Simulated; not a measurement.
Consider KCo2Se2.

```
CELL_PARAMETERS angstrom
3.89761 0.00000 0.00000
0.00000 3.89761 0.00000
0.00000 0.00000 13.34054
ATOMIC_POSITIONS crystal
K 0.00000 0.00000 0.00000
K 0.50000 0.50000 0.50000
Co 0.50000 0.00000 0.25000
Co 0.00000 0.50000 0.75000
Co 0.00000 0.50000 0.25000
Co 0.50000 0.00000 0.75000
Se 0.00000 0.00000 0.34907
Se 0.50000 0.50000 0.84907
Se 0.50000 0.50000 0.15093
Se 0.00000 0.00000 0.65093
```

Space group I4/mmm; a cell that goes back to a database of computed crystals (as listed there, or changed since), not necessarily the ambient phase; computed without spin polarisation.

Theory: DFT PBE, scalar-relativistic, plane waves, PAW.

Predict the valence pseudo-density and electron localisation function between the atoms.

Co–Se (2.35 Å): the density is about 0.54 e/Å³ at the midpoint; the ELF is about 0.45 at the midpoint.

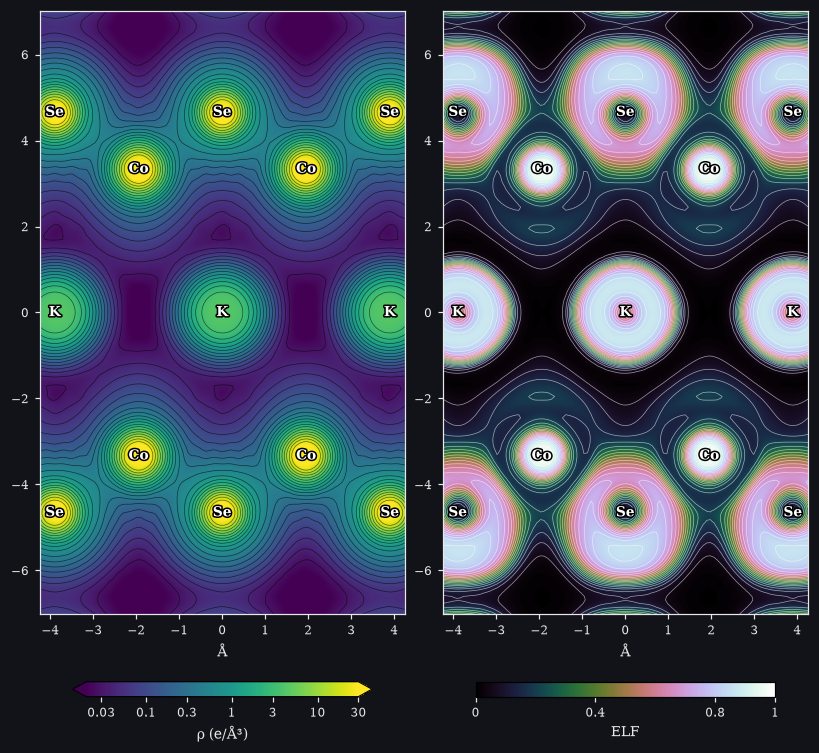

Computed valence pseudo-density and electron localisation function on the (100) plane of the conventional cell, in this order. 

Core electrons are frozen (PAW), and the valence fields are smoothed inside the atomic spheres.

The PBE single point behind this (5 atoms in its input) took 69 s of wall time on one thread of Arm Neoverse V2, with a peak memory of 0.74 GiB. The command was `dft run input.yaml --threads 1 --pin off --max-ram 2560MiB --backend cpu --events-out ev --progress --plain --runs-dir out`. The host was shared, and the program was a development build.
